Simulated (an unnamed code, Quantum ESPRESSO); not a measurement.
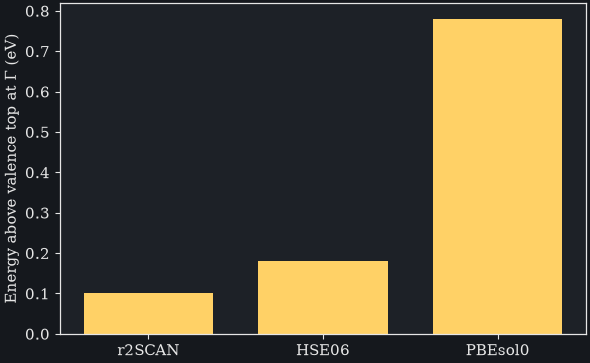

Lowest conduction level at Γ, counted from the valence-band top at Γ, by several methods on one cell of cubic antiperovskite-type Sr3SnO, space group Pm-3m (No. 221), 5 atoms in the cell; cubic a = 5.120 Å. All runs are without spin-orbit coupling and carry no moments.

How do the methods rank at Γ?

Answer. From low to high: r2SCAN 0.10, HSE06 0.18, PBEsol0 0.78 eV. Too close to rank are r2SCAN against HSE06 (different programs, potentials, meshes and cutoffs).

| method | program | Γ (eV) |
| --- | --- | --- |
| r2SCAN | Quantum ESPRESSO | 0.10 |
| HSE06 | unnamed code | 0.18 |
| PBEsol0 | unnamed code | 0.78 |

Settings. r2SCAN: SG15 PBE 1.2, 5×5×5 k mesh, 952 eV cutoff, Fermi-Dirac smearing of 0.05 eV (Quantum ESPRESSO 7.5). HSE06: unnamed-code PAW, 3×3×3 k mesh, 420 eV cutoff, Fermi-Dirac smearing of 0.05 eV (unnamed code). PBEsol0: unnamed-code PAW, 3×3×3 k mesh, 420 eV cutoff, Fermi-Dirac smearing of 0.05 eV (unnamed code).

These are three of the 25 methods that were run on this cell. The runs come from different programs and meshes, which adds differences of its own. HSE06 and PBEsol0: the k mesh is thin for exact exchange. HSE06 and PBEsol0: the PAW data sets were made with another functional. r2SCAN: the potentials were made for another functional. LDA, GGA and most meta-GGA functionals understate gaps.

Wall times with 5 atoms in the input: HSE06 single point in the unnamed code, 18 s on 2 threads of Arm Neoverse V1; PBEsol0 single point in the unnamed code, 99 s on 2 threads of Intel Xeon at 2.5 GHz (Skylake/Cascade Lake). The times give a sense of scale, and aren't a controlled comparison. The hosts were shared with other jobs. The unnamed code was a development build.
